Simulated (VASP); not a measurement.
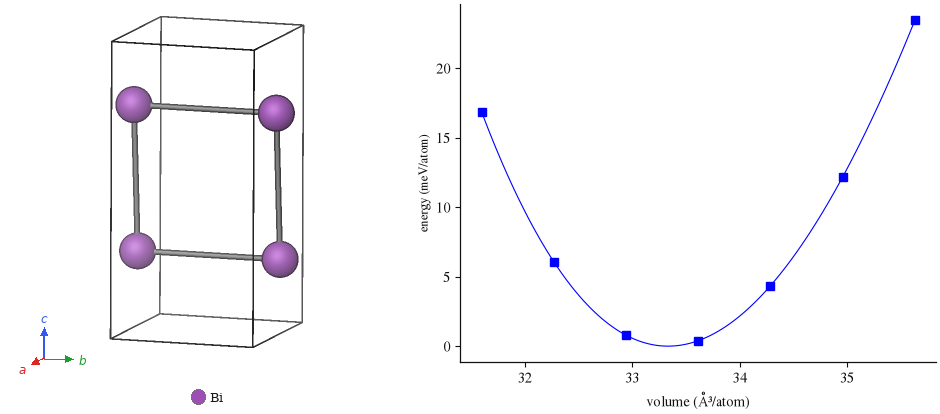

Calculation (VASP 6.6.1): plane-wave DFT, no spin polarisation; energies at scaled volumes of the given cell, shape and fractions fixed, counted from the fit's minimum, third-order Birch-Murnaghan fit. Level: PBEsol.

k mesh 8×8×4; occupations Fermi–Dirac; smearing width 0.05 eV; potentials VASP PAW PBE potentials, recommended; wave cutoff 520 eV.

Cell as given: a = 3.238 Å, b = 3.222 Å, c = 6.444 Å, α = 90.00°, β = 90.72°, γ = 90.00°; 2 atoms.

Energy against volume for Bi, space group P2/m (No. 10). The conventional cell is drawn beside the plot.

A third-order Birch–Murnaghan fit gives V0 = 33.33 Å³/atom, B0 = 53.9 GPa and B′ = 4.8. The energy is 16.86 meV/atom at volume 31.60 Å³/atom and 23.46 meV/atom at 35.63 Å³/atom; the lowest computed point is at volume 33.61 Å³/atom (0.40 meV/atom), in a single well.

Limits of the calculation: spin-orbit coupling left out, heavy elements; the atomic fractions, and in a volume scan the shape, are frozen while scaling, which makes layered, chain and framework solids too stiff.

Wall-clock times with 2 atoms in the input: PBEsol equation of state (7 runs), 28 s to 3.6 min each; PBEsol single point, 33 s. They ran on one MPI rank of Intel Xeon 6975P-C (Granite Rapids). Launch command: `mpirun -np 1 vasp_std > vasp.out`. This isn't a like-for-like benchmark. The hosts were shared, so the times are rough.
